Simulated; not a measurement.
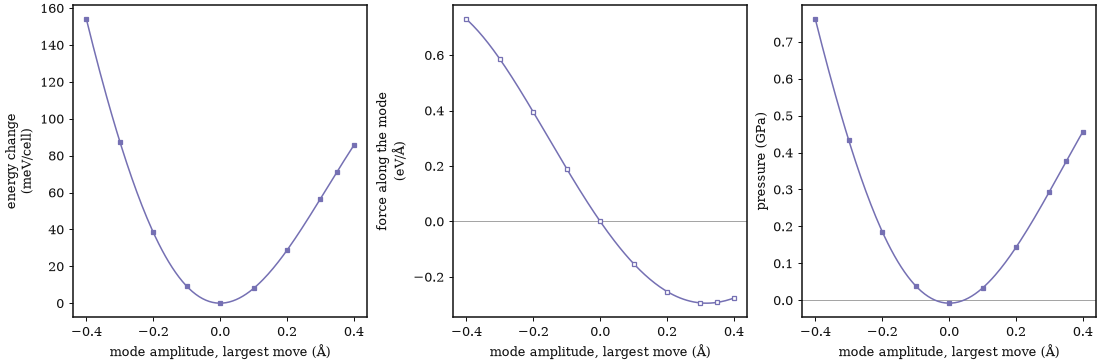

Plotted: energy change, force along the mode and pressure against mode amplitude for WSe₂, space group P6_3/mmc (No. 194).

The given structure:
```xyz
6
Lattice="3.2790 0.0000 0.0000 -1.6395 2.8397 0.0000 0.0000 0.0000 12.7886" Properties=species:S:1:pos:R:3 pbc="T T T"
W     0.0000    1.8931    3.1972
W     1.6395    0.9466    9.5915
Se    0.0000    1.8931    7.9071
Se    1.6395    0.9466    1.5128
Se    0.0000    1.8931   11.2758
Se    1.6395    0.9466    4.8815
```

Displacement pattern for amplitude 1 (x, y, z for each atom, in the order of the cell):
```
atom      x      y     z
  W1  -0.71  -0.71  0.00
  W2   0.71   0.71  0.00
 Se3   0.70   0.70  0.00
 Se4  -0.70  -0.70  0.00
 Se5   0.70   0.70  0.00
 Se6  -0.70  -0.70  0.00
```

Computed with an electronic-structure code: a normal mode of the cell frozen into a crystal at growing amplitude, by plane-wave density functional theory with PAW datasets, free energies less that of the undisturbed cell, pressure positive in compression; scalar-relativistic. Level: PBE with D3(BJ), no spin polarisation.

```
       setting                   value
   wave cutoff                  420 eV
        k mesh                 12×12×2
   occupations                Gaussian
smearing width                 0.05 eV
       k shift  (0, 0, 0) (mesh steps)
         start                 relaxed
```

Is the given structure stable along this path?

Answer. Yes: the energy rises on both sides of the starting structure, which is therefore a minimum along this path.

Read off the course of the force along the mode.

Answer. It goes from 0.73 eV/Å at mode amplitude −0.40 Å to −0.28 eV/Å at 0.40 Å, not monotonically, with a low of −0.29 eV/Å at 0.30 Å, and changes sign near 0.00 Å.

What does the pressure do across the range?

Answer. It goes from 0.761 GPa at mode amplitude −0.40 Å to 0.456 GPa at 0.40 Å, not monotonically, with a low of −0.008 GPa at 0.00 Å.

What does the calculation give for the harmonic force constant k (E = k x²/2 near the start)?

Answer. 1.74 eV/Å².

Timing: 10 of the runs behind this (PBE+D3(BJ) single point; inputs of 6 atoms) needed 11 to 39 s of wall time each (median 26 s), on 2 threads of Intel Xeon at 2.7 GHz. Launch command: `dft run input.yaml --threads 2 --pin off --max-ram 5120MiB --backend cpu --events-out ev --progress --plain --runs-dir out`. The hosts were shared, and the program was a development build.
